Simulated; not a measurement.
Here is a crystal structure:

```xyz
5
Lattice="4.0082 0.0000 0.0000 0.0000 2.8733 2.8859 0.0000 -2.8733 2.8859" Properties=species:S:1:pos:R:3 pbc="T T T"
Ba    0.0000    0.0000    0.0000
Ti    2.0041    0.0000    2.9531
O     0.0598    0.0000    2.7861
O     2.0041   -1.4056    4.2153
O     2.0041    1.4056    4.2153
```

**Work out the structure from the coordinates.**

Chemical formula BaTiO$_{3}$. Strictly the space group is Cm (No. 8, within 0.01 Å). It is a distorted form of a primitive cubic structure, space group Pm-3m (No. 221) within 0.25 Å: cubic perovskite. Atoms per cell: 5 (1 Ba, 1 Ti, 3 O). Ba bonds to twelve O in a distorted cuboctahedral arrangement at 2.79 to 2.99 Å. Each Ti is bonded to six O in a distorted octahedral arrangement at 1.89 to 2.19 Å. O bonds to four Ba and two Ti in a distorted octahedral arrangement (2.79 to 2.99 Å to Ba, 1.89 to 2.19 Å to Ti). The bonds build a three-dimensional framework.

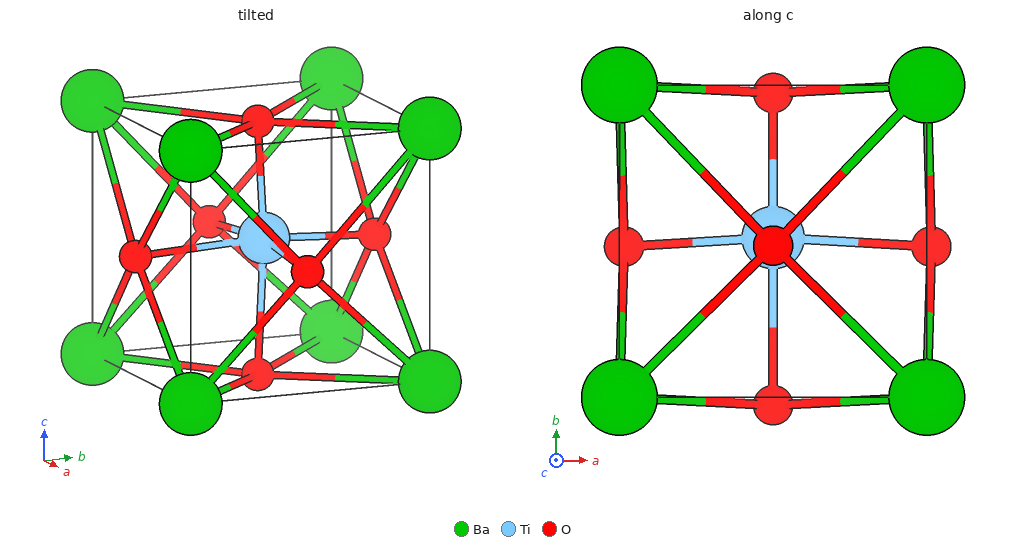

The crystal in a ball-and-stick representation, seen slightly off an axis and along the c axis. The frame is the unit cell; atoms at its boundary are shown with their periodic copies. Colours: barium green, titanium blue, oxygen red.

The structure was taken from a structure as deposited in the Crystallography Open Database. The cell was then strained or its atoms displaced on purpose. The program was used for an electronic-structure calculation on it.

A run of the PBE+U single point behind this (5 atoms in its input) needed 18 s of wall time on one thread of Arm Neoverse V2, with a peak memory of 0.43 GiB. Launch command: `dft run input.yaml --threads 1 --pin off --max-ram 2560MiB --backend cpu --events-out ev --progress --plain --runs-dir out`. The host was shared, so the time is rough. The program was a development build.
